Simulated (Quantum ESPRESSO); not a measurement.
## Energy of AlIr along an even scaling of the cell

System: AlIr (Pm-3m, 2 atoms in the cell).
Method: Kohn-Sham DFT of a periodic cell, PBEsol, GBRV 1.5 PBEsol, no spin polarisation (Quantum ESPRESSO 7.5).

The 7 runs differ only in the geometry, by an even scaling of the cell at fixed fractional positions. The structure derives from a Materials Project entry.

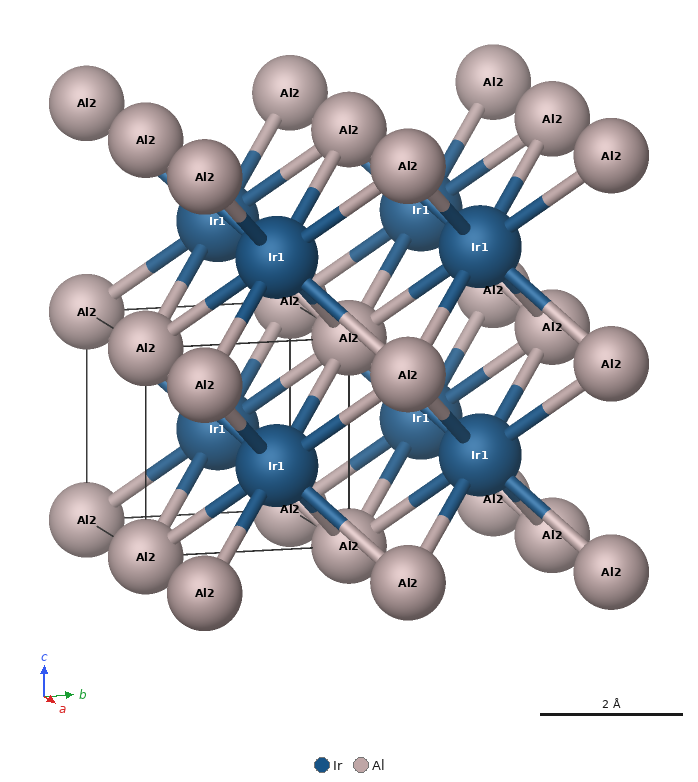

Figure 1. The structure of run 4 (ball-and-stick view of the cell of the calculation, repeated 2 × 2 × 2, seen slightly off an axis; atoms are numbered from 1 in the order of the input). An atom can appear more than once, as a periodic image.

### Input of run 4
```
&CONTROL
  calculation = 'scf'
  prefix = 'pwscf'
  outdir = './tmp'
  pseudo_dir = './pseudo'
  tstress = .true.
  disk_io = 'nowf'
/
&SYSTEM
  ibrav = 0
  nat = 2
  ntyp = 2
  ecutwfc = 45
  ecutrho = 360
  nbnd = 15
  occupations = 'smearing'
  smearing = 'fd'
  degauss = 0.00367493
/
&ELECTRONS
  conv_thr = 4d-10
  electron_maxstep = 120
  mixing_beta = 0.5
/
ATOMIC_SPECIES
Ir   192.2170 ir_pbesol_v1.2.uspp.F.UPF
Al    26.9815 al_pbesol_v1.uspp.F.UPF
CELL_PARAMETERS angstrom
   2.9945548500    0.0000000000    0.0000000000
   0.0000000000    2.9945548500    0.0000000000
   0.0000000000    0.0000000000    2.9945548500
ATOMIC_POSITIONS crystal
Ir     0.5000000000    0.5000000000    0.5000000000
Al     0.0000000000    0.0000000000    0.0000000000
K_POINTS automatic
9 9 9 0 0 0
```

Command:
```bash
OMP_NUM_THREADS=1 mpirun -n 2 pw.x -nk 2 -in pw.in > pw.out
```

Lattice vectors (Å) and fractional positions of run 4:
```
   2.994555    0.000000    0.000000
   0.000000    2.994555    0.000000
   0.000000    0.000000    2.994555
Ir  0.500000  0.500000  0.500000
Al  0.000000  0.000000  0.000000
```

Run 2 differs from it as follows:
```diff
-   2.9945548500    0.0000000000    0.0000000000
-   0.0000000000    2.9945548500    0.0000000000
-   0.0000000000    0.0000000000    2.9945548500
+   2.9540829313    0.0000000000    0.0000000000
+   0.0000000000    2.9540829313    0.0000000000
+   0.0000000000    0.0000000000    2.9540829313
```

### Results, with one run withheld

| run | volume per atom (Å³) | free energy per atom, from the lowest run given (meV) | pressure (GPa) |
| --- | --- | --- | --- |
| 1 | 12.621 | 34.34 | 15.79 |
| 2 | 12.890 | ? | ? |
| 3 | 13.158 | 2.07 | 3.74 |
| 4 | 13.427 | 0.00 | −1.34 |
| 5 | 13.695 | 5.98 | −5.88 |
| 6 | 13.964 | 19.18 | −9.94 |
| 7 | 14.232 | 38.80 | −13.56 |

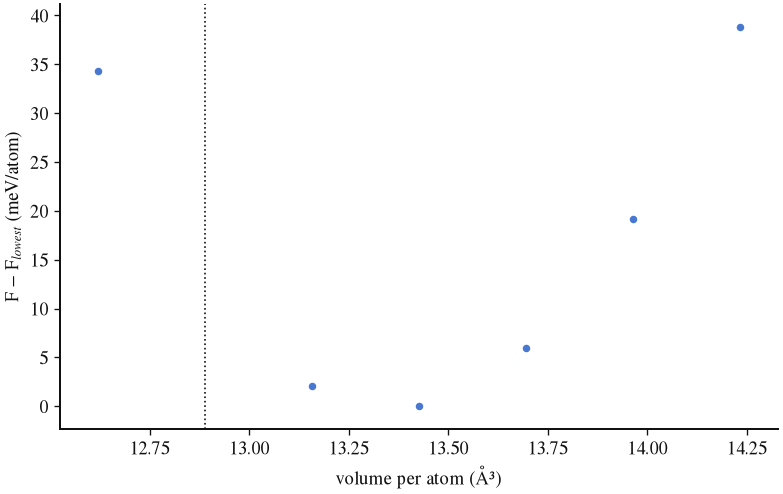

Figure 2. Free energy per atom of the runs given; the dotted line marks run 2.

Estimate the energy of run 2 from the others.

A cubic polynomial in V^(−2/3) (the Birch–Murnaghan form), fitted to the 6 runs given, misses them by at most 0.01 meV per atom. With x = V^(−2/3) − 0.17639 Å⁻², it reads F = 0.84482 − 1807.9 x + 7.2681e+05 x² + 1.1391e+06 x³ (meV per atom). At run 2 it gives 13.14 meV per atom, and the run itself gives 13.16. The slope of the fit gives a pressure −dF/dV of 9.50 GPa there, and the run prints 9.43 GPa. The two needn't agree exactly: the fit is approximate, and the printed stress carries an error of its own. The fit has its minimum at 13.357 Å³ per atom, where V d²F/dV² gives 246 GPa: the bulk modulus at this level, since symmetry fixes the shape and the positions.

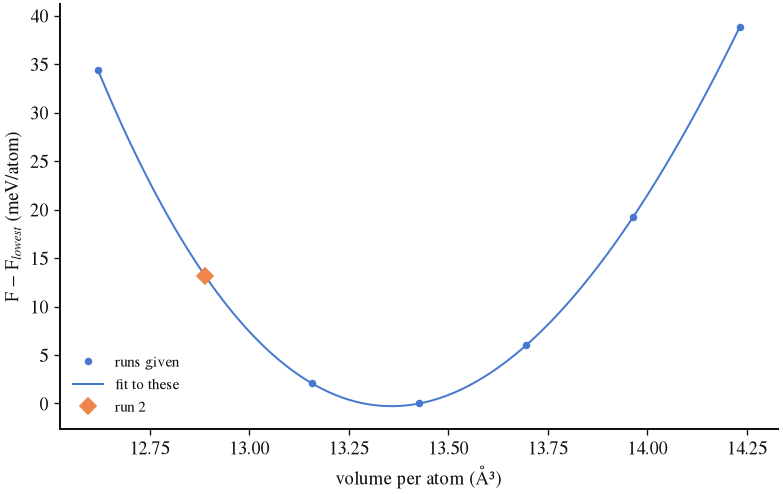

Figure 3. The fit and the withheld run.

### Some lines of the output (run 2)
```
[...]
     number of k points=    35  Fermi-Dirac smearing, width (Ry)=  0.0037
     total energy              =    -187.85271181 Ry
     total energy              =    -188.34749034 Ry
     total energy              =    -188.45917962 Ry
     total energy              =    -188.46019959 Ry
     total energy              =    -188.46028420 Ry
     total energy              =    -188.46028892 Ry
     total energy              =    -188.46028938 Ry
     total energy              =    -188.46028940 Ry
     the Fermi energy is    19.2351 ev
!    total energy              =    -188.46028941 Ry
     The total energy is F=E-TS. E is the sum of the following terms:
     Computing stress (Cartesian axis) and pressure
          total   stress  (Ry/bohr**3)                   (kbar)     P=       94.29
```

Notes on the run: negative rho. Spin–orbit coupling is left out, which matters for Ir.

Time and hardware: 7 timed runs behind this (PBEsol single point; inputs of 2 atoms) took 6.2 to 7.7 s of wall time each (median 7 s), on 2 MPI ranks of Intel Xeon Platinum 8375C (Ice Lake). The hosts were shared with other jobs.
